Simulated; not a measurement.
Start from this file.

```
Sb Ru
1.0
     6.02383    0.00000    0.00000
     0.00000    6.74852    0.00000
     0.00000    0.00000    3.22605
Sb Ru
4 2
Direct
  0.18233 0.35771 0.00000
  0.81767 0.64229 0.00000
  0.68233 0.14229 0.50000
  0.31767 0.85771 0.50000
  0.00000 0.00000 0.00000
  0.50000 0.50000 0.50000
```

> Work out the structure from the coordinates.

The formula is Sb2Ru. The structure has Pnnm (No. 58) symmetry and a primitive orthorhombic lattice. One cell contains 4 Sb, 2 Ru, 6 atoms in all. Counting atoms within bonding range gives coordination numbers of Sb 4 and Ru 6.

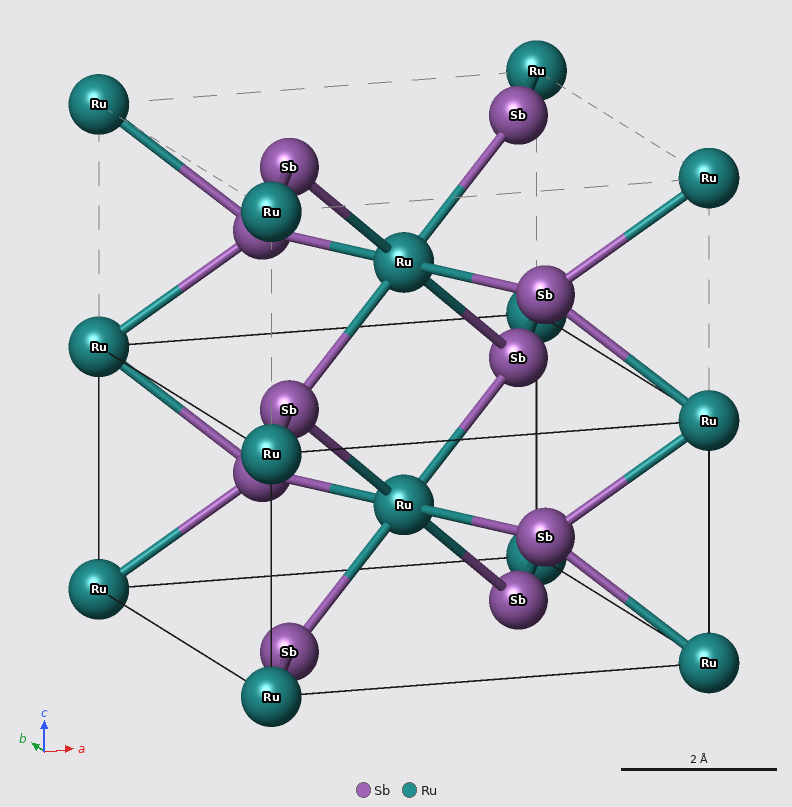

The structure above is drawn in ball-and-stick style and viewed slightly off an axis. The solid frame is a single conventional unit cell within a 1×1×2 block.

Origin of the cell: a structure as deposited in the Crystallography Open Database. The final geometry of a relaxation with DFT PBE, scalar-relativistic, plane waves, PAW is shown.

Run time: the PBE cell relaxation behind this (6 atoms in its input) took 4.7 min on one thread (processor not recorded). Command: `dft run input.yaml --threads 1 --pin off --max-ram 2560MiB --backend cpu --events-out ev --progress --plain --runs-dir out`. The program was a development build.
